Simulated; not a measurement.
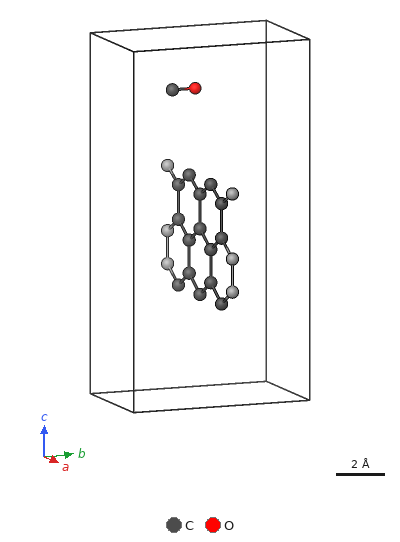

*The structure as given in the input (ball-and-stick view of the cell of the calculation, with the vacuum cut short, seen slightly off an axis; neighbours outside the cell are drawn fainter). An atom can appear more than once, as a periodic image.*

Near neighbours in the periodic cell (some may lie outside the picture): C has 2 C at 1.38 to 1.42 Å; C has 3 C at 1.38 to 1.49 Å; C has 1 O at 1.04 Å; O has 1 C at 1.04 Å.

**Run report: C13O, single-point calculation**

C13O (slab, 14 atoms in the cell), computed with DFT PBE, scalar-relativistic, plane waves, PAW, PAW set soft_1, no spin polarisation.

The structure derives from a Materials Project entry. Figures and captions count atoms from 1; the log counts them from 0 in places.

The input
```yaml
crystal:
  lattice:
    - [4.9326910638, 0.0, 0.0]
    - [0.0, 8.5222964206, 0.0]
    - [0.0, 0.0, 22.9416054]
  atoms:
    - { symbol: C, position: [0.0, 0.0, 0.1743557144] }
    - { symbol: C, position: [0.5, 0.0, 0.1743557144] }
    - { symbol: C, position: [0.25, 0.0, 0.2053898385] }
    - { symbol: C, position: [0.75, 0.0, 0.2053898385] }
    - { symbol: C, position: [0.25, 0.0, 0.2674580867] }
    - { symbol: C, position: [0.75, 0.0, 0.2674580867] }
    - { symbol: C, position: [0.0, 0.0, 0.2977124358] }
    - { symbol: C, position: [0.5, 0.0, 0.2977124358] }
    - { symbol: C, position: [0.0, 0.0, 0.3626190224] }
    - { symbol: C, position: [0.5, 0.0, 0.3626190224] }
    - { symbol: C, position: [0.25, 0.0, 0.3897549994] }
    - { symbol: C, position: [0.75, 0.0, 0.3897549994] }
    - { symbol: C, position: [0.125, 0.9389835821, 0.5466751424] }
    - { symbol: O, position: [0.125, 1.0610164179, 0.5466751424] }
basis:
  ecutwfc: 420
kpoints:
  mp_grid: { grid: [6, 3, 1] }
hamiltonian:
  xc: pbe
  pseudopotentials: { kind: paw, paw: { folder: soft_1 } }
scf:
  occupations: { method: gaussian, width: 0.1 }
output:
  forces: true
  eigenvalues: true
  write_density: true
  write_potential: true
  elf: true
  volumetric_format: npy
efield:
  axis: 3
  dipole_correction: true
  ramp_width: 0.04
```

Machine: 1 thread of AMD EPYC (Zen 5), 32 GiB of memory available, shared host.

Launch command:
```bash
dft run input.yaml --threads 1 --pin off --max-ram 3072MiB --backend cpu --events-out ev --progress --plain --runs-dir out
```

What the program printed
```
Engine: dft, x86_64-unknown-linux-gnu
Pseudopotentials: kind: paw
Pseudopotential: C, paw, valence charge 4, recommended cutoff 420 eV (normal), [file]
Pseudopotential: O, paw, valence charge 6, recommended cutoff 420 eV (normal), [file]
Functional definition: PBE
  parameter kappa = 0.804
  parameter beta = 0.06672455060314922
  exchange = pbe_x(kappa = kappa, mu = beta*pi^2/3)
  correlation = pbe_c(beta = beta)
Crystal: 14 atoms, lattice volume = 964.416 Å³
Basis set: ecut = 420 eV, 18909 PW (Γ), exchange–correlation on 72×120×320 points (8 copies of the dense FFT grid, shifted against one another)
Bands: 43, of which v1, the nominal top of the filled ones, is band 29 counted from 1 (28 counted from 0)
Symmetry: 1 space group operations
Space group: P1 (ITA 1), of the structure as read, at distance tolerance 9.9e-5 Å
k-points: 10 of 18 (time reversal used)
Non-local potential: C, projectors of the file, l = 0: 2, l = 1: 2, l = 2: 1
Non-local potential: O, projectors of the file, l = 0: 2, l = 1: 2, l = 2: 1
PAW form: soft (Blöchl's): semilocal exchange-correlation on the pseudo side does not see the compensation charge
PAW one-centre angular grid: C, 110 points (default); XC on 64 Gauss nodes
PAW one-centre angular grid: O, 110 points (default); XC on 64 Gauss nodes
Initial wavefunctions: pseudopotential atomic-orbital guess
Functional: x = pbe(κ = 0.804, μ = 0.2195149727645171), c = pbe(β = 0.06672455060314922)
SCF iter   1: F=—  HF=-3821.782511 eV  |F-HF|=—  |Δ(HF+E_count)|=         —  Δρ=4.74e-2  dr2=2.04e1  ethr=3.10e-3  p=0.000 e·Å  D=1.95e-7 V/Å  ΔV_dip=-0.00 eV  dr2_dipole=5.67e-1  V_vac-E_F(+/−)=8.67/8.67 eV  ⟨swp⟩=9.6  Hψ=2356  notcnv=0  defer=34
efield: sawtooth ramp at fractional position 0.8405 (placed from the atoms, in the widest stretch of the axis that holds none; the zero of the levels goes with the place), width 0.0400; the density the first Hamiltonian is built on has a dipole p = 0.000 e·Å; the dipole correction subtracts the counter field D = 1.95e-7 V/Å, which shifts the + side's vacuum level by -0.00 eV against the − side's; the planar-averaged density in the ramp window peaks in size at 2.9e-7 e/Å³
preconditioner: auto → LDOS  [insulator: Δε(μ)=0.127 eV  Ē_g=12.613 eV  σ=0.100 eV  W_gap=0.63  n_scr=94 (ndim 8)  ℏωp=8.6 eV  f_vac=0.745  D(μ)=9.92/eV (n_scr^D=32)  ε∞_Penn≈1.5  β→1.0]
SCF iter   2: F=—  HF=-3816.001947 eV  |F-HF|=—  |Δ(HF+E_count)|=    5.78e0  Δρ=2.93e-2  dr2=7.11e0  ethr=3.10e-3  p=0.192 e·Å  D=3.59e-2 V/Å  ΔV_dip=-0.82 eV  dr2_dipole=2.16e-2  V_vac-E_F(+/−)=6.27/7.10 eV  ⟨swp⟩=4.2  Hψ=1226  notcnv=0  defer=71
SCF iter   3: F=—  HF=-3815.403321 eV  |F-HF|=—  |Δ(HF+E_count)|=   5.99e-1  Δρ=2.12e-2  dr2=4.05e0  ethr=3.10e-3  p=-0.021 e·Å  D=-4.02e-3 V/Å  ΔV_dip=0.09 eV  dr2_dipole=4.65e-2  V_vac-E_F(+/−)=7.16/7.07 eV  ⟨swp⟩=3.5  Hψ=1117  notcnv=0  defer=64
SCF iter   4: F=—  HF=-3814.570306 eV  |F-HF|=—  |Δ(HF+E_count)|=   8.33e-1  Δρ=6.03e-3  dr2=5.37e-1  ethr=3.10e-3  p=-0.015 e·Å  D=-2.82e-3 V/Å  ΔV_dip=0.06 eV  dr2_dipole=6.48e-3  V_vac-E_F(+/−)=6.95/6.89 eV  ⟨swp⟩=2.0  Hψ=830  notcnv=0  defer=64
SCF iter   5: F=—  HF=-3814.465963 eV  |F-HF|=—  |Δ(HF+E_count)|=   1.04e-1  Δρ=2.70e-3  dr2=1.70e-1  ethr=9.25e-4  p=0.058 e·Å  D=1.09e-2 V/Å  ΔV_dip=-0.25 eV  dr2_dipole=3.17e-3  V_vac-E_F(+/−)=6.33/6.58 eV  ⟨swp⟩=2.6  Hψ=888  notcnv=0  defer=66
SCF iter   6: F=—  HF=-3814.435971 eV  |F-HF|=—  |Δ(HF+E_count)|=   3.00e-2  Δρ=1.38e-3  dr2=4.01e-2  ethr=2.94e-4  p=0.053 e·Å  D=1.00e-2 V/Å  ΔV_dip=-0.23 eV  dr2_dipole=1.71e-4  V_vac-E_F(+/−)=6.14/6.37 eV  ⟨swp⟩=2.0  Hψ=580  notcnv=0  defer=66
SCF iter   7: F=—  HF=-3814.431364 eV  |F-HF|=—  |Δ(HF+E_count)|=   4.61e-3  Δρ=9.54e-4  dr2=1.92e-2  ethr=6.92e-5  p=0.082 e·Å  D=1.55e-2 V/Å  ΔV_dip=-0.35 eV  dr2_dipole=3.06e-3  V_vac-E_F(+/−)=5.92/6.27 eV  ⟨swp⟩=3.2  Hψ=689  notcnv=0  defer=58
SCF iter   8: F=—  HF=-3814.430372 eV  |F-HF|=—  |Δ(HF+E_count)|=   9.92e-4  Δρ=4.13e-4  dr2=2.58e-3  ethr=3.31e-5  p=0.079 e·Å  D=1.48e-2 V/Å  ΔV_dip=-0.34 eV  dr2_dipole=1.88e-4  V_vac-E_F(+/−)=5.93/6.27 eV  ⟨swp⟩=1.2  Hψ=393  notcnv=0  defer=58
SCF iter   9: F=—  HF=-3814.430279 eV  |F-HF|=—  |Δ(HF+E_count)|=   9.24e-5  Δρ=1.69e-4  dr2=3.65e-4  ethr=4.44e-6  p=0.080 e·Å  D=1.50e-2 V/Å  ΔV_dip=-0.34 eV  dr2_dipole=5.45e-6  V_vac-E_F(+/−)=5.95/6.30 eV  ⟨swp⟩=2.0  Hψ=500  notcnv=0  defer=58
SCF iter  10: F=—  HF=-3814.430267 eV  |F-HF|=—  |Δ(HF+E_count)|=   1.19e-5  Δρ=8.53e-5  dr2=1.11e-4  ethr=6.29e-7  p=0.078 e·Å  D=1.46e-2 V/Å  ΔV_dip=-0.33 eV  dr2_dipole=9.42e-6  V_vac-E_F(+/−)=5.97/6.31 eV  ⟨swp⟩=2.0  Hψ=550  notcnv=0  defer=58
SCF iter  11: F=—  HF=-3814.430283 eV  |F-HF|=—  |Δ(HF+E_count)|=   1.52e-5  Δρ=2.93e-5  dr2=1.43e-5  ethr=1.92e-7  p=0.078 e·Å  D=1.46e-2 V/Å  ΔV_dip=-0.33 eV  dr2_dipole=1.43e-6  V_vac-E_F(+/−)=5.98/6.31 eV  ⟨swp⟩=2.3  Hψ=581  notcnv=0  defer=58
SCF iter  12: F=—  HF=-3814.430445 eV  |F-HF|=—  |Δ(HF+E_count)|=   1.63e-4  Δρ=1.80e-5  dr2=7.44e-6  ethr=2.47e-8  p=0.078 e·Å  D=1.46e-2 V/Å  ΔV_dip=-0.34 eV  dr2_dipole=1.04e-6  V_vac-E_F(+/−)=5.98/6.31 eV  ⟨swp⟩=2.0  Hψ=558  notcnv=0  defer=58
SCF iter  13: F=—  HF=-3814.430446 eV  |F-HF|=—  |Δ(HF+E_count)|=   5.71e-7  Δρ=8.23e-6  dr2=1.24e-6  ethr=1.28e-8  p=0.078 e·Å  D=1.46e-2 V/Å  ΔV_dip=-0.33 eV  dr2_dipole=1.56e-7  V_vac-E_F(+/−)=5.98/6.31 eV  ⟨swp⟩=1.2  Hψ=371  notcnv=0  defer=58
SCF iter  14: F=—  HF=-3814.430447 eV  |F-HF|=—  |Δ(HF+E_count)|=   6.74e-7  Δρ=4.31e-6  dr2=3.88e-7  ethr=2.13e-9  p=0.078 e·Å  D=1.46e-2 V/Å  ΔV_dip=-0.33 eV  dr2_dipole=5.83e-8  V_vac-E_F(+/−)=5.98/6.31 eV  ⟨swp⟩=1.8  Hψ=455  notcnv=0  defer=58
SCF iter  15: F=-3814.430447 eV  HF=-3814.430447 eV  |F-HF|=1.05e-7  |Δ(HF+E_count)|=   2.88e-8  Δρ=1.36e-6  dr2=3.20e-8  ethr=1.72e-10  p=0.078 e·Å  D=1.46e-2 V/Å  ΔV_dip=-0.33 eV  dr2_dipole=2.89e-9  V_vac-E_F(+/−)=5.98/6.31 eV  ⟨swp⟩=31.1  Hψ=4791  notcnv=0
SCF 1 converged in 15 iterations: F = -3814.430447 eV  dr2 = 3.20e-8
  greatest PAW one-centre occupation: 0.905 electrons in one spin orbital (limit 2), on the O atom at site 13 (counted from 0), in its partial waves of l = 0
```

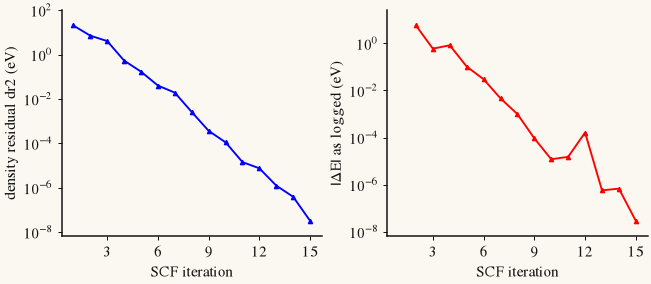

*Convergence of the self-consistent field: density residual dr2 and size of the energy change against the SCF iteration.*

The residual falls at every step.

```
WARN: The output density's exchange-correlation potential varies sharply where the density is thin. Do not read a vacuum level from v_tot or v_xc, or from such a field of the output density. On a cell that repeats whose density bears no net charge and no dipole along the vacuum's axis use v_es (v_loc + v_h of the components); under efield.dipole_correction with no amplitude use v_es + v_field, which holds any external_charges[].barrier, or the levels of the report's work_function block, which leave it out; under a non-zero efield.amplitude the vacuum is tilted and has no level; on a cell that repeats and bears such a dipole with no correction it is tilted too, and efield.dipole_correction with no amplitude gives each side of its ramp a level where efield: is served; in a cell that repeats whose density bears a net charge (total_charge, or a fill off its count) it is curved and has none; of a slab under crystal.periodic whose density bears no net charge use v_es, which has a level on each side, short of where the two are joined; of another it falls or rises all the way out and has none; of a slab beside external_charges read slab_vacuum_level instead, which it has where they leave it neutral. The grid or the basis barely resolves most such structure, and the values can differ between equally converged runs; as a rule a tighter scf.convergence.dr2_threshold does not remove it. Where the density itself ripples (under the LDA too) a higher basis.ecutwfc lessens it. The files hold the spikes' plane waves up to the density's cutoff. Files: v_tot_of_output_density and the like, and their columns of v_z.tsv (output.write_potential); v_xc_of_output_density and the like, and their columns of v_comp_z.tsv (output.write_potential_components). Measured: with its Gaussian average of σ = 0.25 Å subtracted twice, the exchange-correlation potential is over 0.1 eV at 4076 of the grid points where the equally averaged density (valence and model cores) is under 1e-3 e/Å³, and 1.10 eV at the most among them, at an averaged density of 9.5e-4 e/Å³. The input density's (outcome.potential() and, of a run that writes arrays, v_tot and v_xc) is over 0.1 eV, so measured, at 3759 points of its own thin density, 1.09 eV at the most. See output.write_potential in the manual, Limitations
SCF converged after 15 iterations
Free energy (F): -3814.430447 eV
Harris-Foulkes:  -3814.430447 eV  (|F-HF|=1.05e-7)
Internal energy: -3814.368235 eV  (E = F + TS)
E sigma→0 (E₀):  -3814.399341 eV
Entropy (-TS):   -0.062212 eV (-4.444 meV/atom)
Fermi energy:    -4.402358 eV
Dipole field:    D = 0.014590 V/Å  (p = 0.077759 e·Å, saw-weighted, corrected)
Work function:   Φ+ = 5.9804 eV   Φ− = 6.3151 eV
Levels:          The Fermi level and band energies are counted from a zero that moves with the ramp; work functions are not
--- Per-component energies (eV) ---
  E_band       = -734.812931
  E_kinetic    = 1285.950962
  E_local      = -16920.426259  (includes V_loc(G=0)·N_el)
  E_nonlocal   = 368.944124
  E_hartree    = 7749.499962
  E_xc         = -668.253490
  E_vxc        = -823.989589  (∫ρ·V_xc dr)
  E_paw        = -1463.539018  (= ΣΔE_a)
  E_vpaw       = -144.912556  (= ΣTr[D̂ρ^β])
  E_aug_tail   = 0.000991  (compensation charges beyond the density's cutoff)
  E_efield     = 0.000567  (sawtooth field / dipole correction)
  E_vefield    = 0.625310  (∫n·V_field dr)
  E_ewald      = 5833.453926
  E_smearing   = -0.062212  (= −TS)
  E_closure    = -0.000000  (closes the sum)
  Σ components = -3814.430447   (vs F -3814.430447, Δ=0.00e0)
--- Forces (eV/Å), atoms counted from 1 ---
  atom   1  C     -0.00065982     0.00000791     1.76467901
  atom   2  C      0.00064922     0.00009086     1.76179393
  atom   3  C      0.00094096    -0.00024730    -3.31130709
  atom   4  C     -0.00097482    -0.00016960    -3.30981390
  atom   5  C      0.00625289     0.00002794     1.54947920
  atom   6  C     -0.00623657     0.00023768     1.54929896
  atom   7  C      0.00063348     0.00092288    -0.00437510
  atom   8  C     -0.00045678     0.00036678    -0.01311314
  atom   9  C     -0.00079074    -0.00365626     0.05800470
  atom  10  C      0.00100846    -0.00385272    -0.00884947
  atom  11  C      0.02845669    -0.00111586    -0.02283196
  atom  12  C     -0.02570751     0.00221551    -0.00347703
  atom  13  C     -0.00060768   -15.97031834    -0.03146859
  atom  14  O     -0.00251286    15.97551114     0.02188850
  max |Σ_I F_I| component: 9.20e-5 eV/Å
--- Band table (eV; the first three rows and the last of 10) ---
  k-point 0: bands = ["-29.0197", "-22.9950", "-21.3045", "-18.9660", "-18.8385", "-18.7859", "-17.1661", "-16.9553", "-15.1768", "-15.1569", "-14.5465", "-12.4683", "-11.4518", "-11.2942", "-11.0781", "-11.0604", "-10.9754", "-10.5079", "-10.2679", "-9.2738", "-9.0943", "-7.6161", "-7.2947", "-7.2081", "-6.4306", "-6.3541", "-4.8509", "-4.7082", "-4.6788", "-3.7775", "-3.7386", "-3.3901", "-1.9597", "-1.4800", "-0.4200", "-0.0187", "0.4506", "0.7393", "1.0290", "1.3706", "1.9407", "1.9887", "2.1202"]
  k-point 1: bands = ["-29.0197", "-22.9951", "-21.3045", "-18.9660", "-18.8385", "-18.7859", "-17.1661", "-16.9553", "-15.1768", "-15.1569", "-14.5465", "-12.4683", "-11.4518", "-11.2942", "-11.0781", "-11.0604", "-10.9755", "-10.5079", "-10.2680", "-9.2740", "-9.0943", "-7.6162", "-7.2948", "-7.2077", "-6.4305", "-6.3540", "-4.8509", "-4.7078", "-4.6787", "-3.7776", "-3.7376", "-3.3903", "-1.9599", "-1.4802", "-0.4284", "0.2883", "0.4571", "0.7384", "1.1521", "1.2901", "1.5768", "1.9027", "2.1853"]
  k-point 2: bands = ["-29.0196", "-22.8738", "-21.1875", "-20.0273", "-18.8586", "-18.5196", "-17.1411", "-16.3049", "-15.7007", "-14.4633", "-13.8534", "-12.4674", "-12.0997", "-11.0775", "-11.0689", "-10.8282", "-10.7709", "-10.7371", "-10.5048", "-9.5672", "-9.1282", "-8.1031", "-7.5355", "-7.1988", "-7.1410", "-6.2043", "-4.9308", "-4.6307", "-4.5035", "-3.9115", "-3.7993", "-3.4781", "-1.6379", "-0.4729", "-0.1739", "0.1465", "0.4782", "0.5918", "1.2094", "1.5370", "2.0899", "2.1311", "2.2805"]
  k-point 9: bands = ["-29.0193", "-21.9114", "-21.9085", "-20.2604", "-20.2581", "-18.0033", "-18.0013", "-14.3455", "-14.3437", "-13.1038", "-13.1034", "-12.4648", "-12.4529", "-12.4526", "-11.0939", "-11.0731", "-10.8900", "-10.8879", "-10.1745", "-10.1727", "-9.6738", "-9.6714", "-7.9972", "-7.9951", "-7.1537", "-5.9728", "-5.9709", "-4.4508", "-4.4464", "-4.3563", "-4.3512", "-1.3580", "-1.3548", "0.2520", "0.5510", "1.2862", "1.2980", "1.8063", "1.8102", "2.5523", "2.6814", "2.7502", "2.8081"]
```

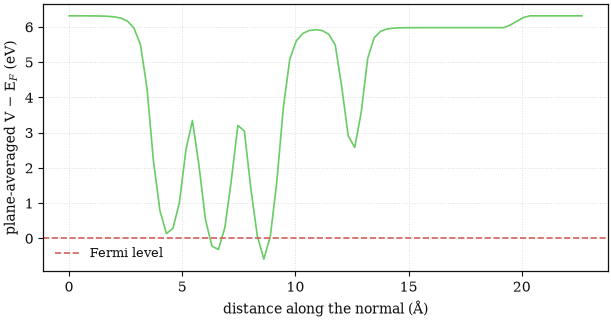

*Plane average of the electrostatic potential energy of an electron across the cell, from the Fermi level.*

The vacuum level lies 5.98 eV above the Fermi level on the upper side and 6.32 eV on the lower.

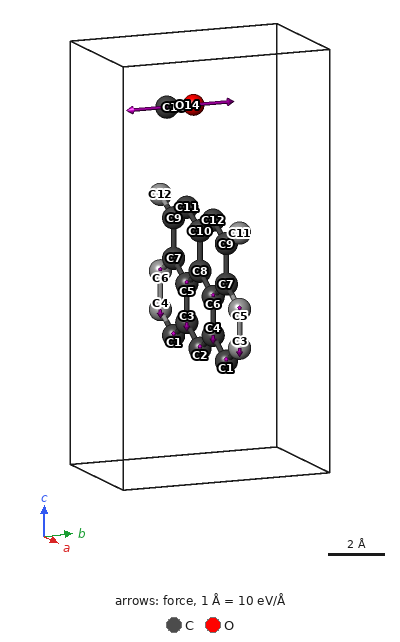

*Forces on the atoms as pink arrows (ball-and-stick view of the cell of the calculation, with the vacuum cut short, seen slightly off an axis; neighbours outside the cell are drawn fainter; atoms are numbered from 1 in the order of the input); the smallest are left out.*

The largest act on O14 (15.98 eV/Å); C13 (15.97 eV/Å). The geometry is not a stationary point of this energy.

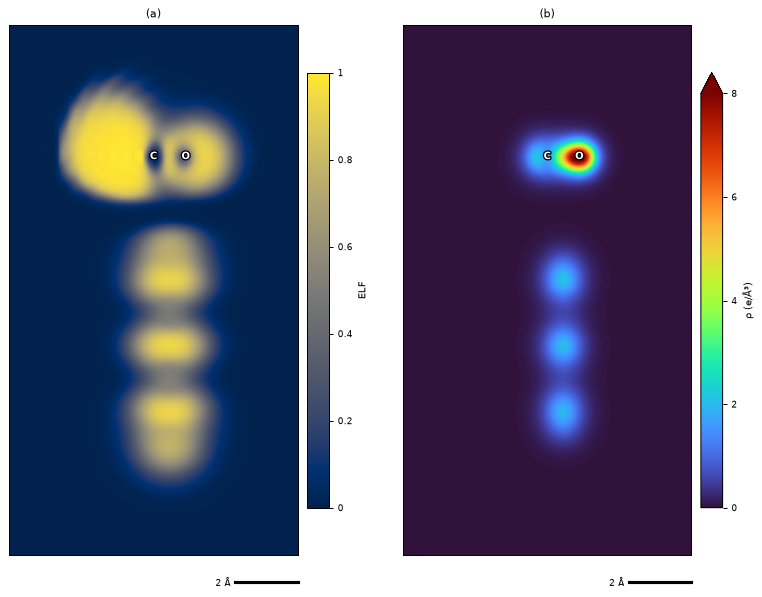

*(a) ELF; (b) valence electron density on the (100) plane of the calculation cell, a cut from vacuum to vacuum.*

C–O (1.04 Å): ρ is about 5.1 e/Å³ halfway; the ELF peaks at about 0.85 between the atoms (inside overlapping PAW spheres, so only a guide); a double or triple bond. The density dies away to nearly zero in the vacuum. In a PAW calculation such maps are meaningful between the atoms, not at the nuclei.

Summary

```json
{"quantity": "outcome", "value": "converged"}
{"quantity": "electrons treated", "value": "58"}
{"quantity": "free energy", "value": "−3814.4304 eV"}
{"quantity": "vacuum level above the Fermi level, top face", "value": "5.98 eV"}
{"quantity": "vacuum level above the Fermi level, bottom face", "value": "6.32 eV"}
{"quantity": "Fermi energy", "value": "−4.402 eV"}
{"quantity": "gap on the k-point mesh", "value": "0.09 eV"}
{"quantity": "work function (upper face)", "value": "5.98 eV"}
{"quantity": "largest force (length of the vector)", "value": "15.976 eV/Å"}
{"quantity": "wall time", "value": "21 s"}
{"quantity": "peak memory", "value": "0.94 GiB"}
```

The program warns: the exchange-correlation potential is rough where the density is thin.
